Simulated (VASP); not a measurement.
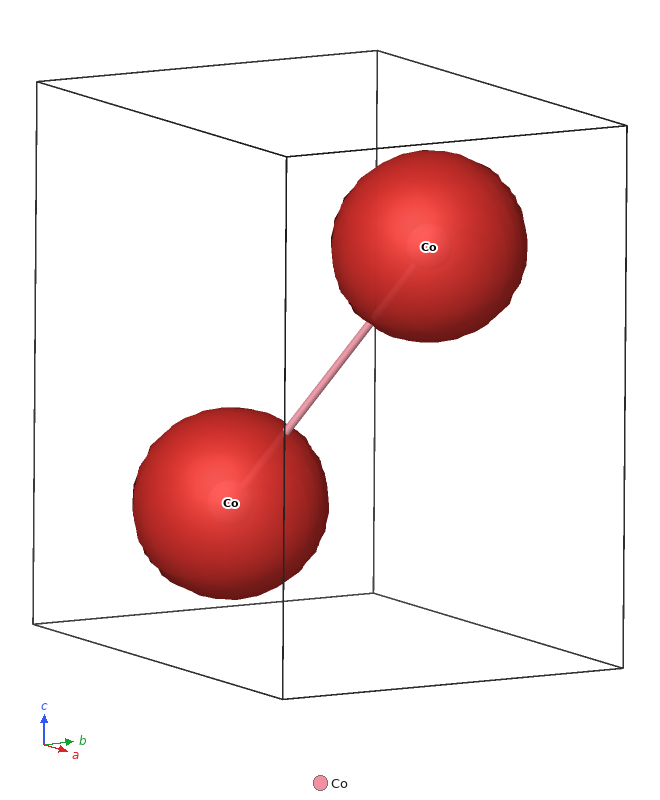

Figure 1: Co. Isosurfaces of the magnetisation density (up minus down) at +0.4 (red) and −0.4 e/Å³ (blue), seen at an oblique angle. Sticks mark near contacts.

Space group P-1; a structure from a database of computed crystals, not necessarily the ambient phase; changed on purpose from its base cell (cell strained at random at fixed volume); computed pressure about 13 GPa in this cell; spin-polarised.

The calculation used Kohn-Sham DFT of a periodic cell, BLYP, VASP PAW PBE potentials, recommended (VASP 6.6.1).

The density is the valence pseudo-density of a PAW calculation; it isn't the true density close to the nuclei.

Question: Describe the spin distribution.

Answer: The largest spin moments sit on Co: +1.5 μB (×2) in one cell of 2 atoms: parallel moments (a ferromagnetic arrangement) in this solution. The cell of the calculation (2 atoms) carries 3.0 μB of net spin moment. Only one sign reaches the isovalue.

The BLYP single point behind this (2 atoms in its input) took 87 s of wall time on one MPI rank of AMD EPYC 9R45 (Zen 5). Launch command: `mpirun -np 1 vasp_std > vasp.out`. The host was shared with other jobs.
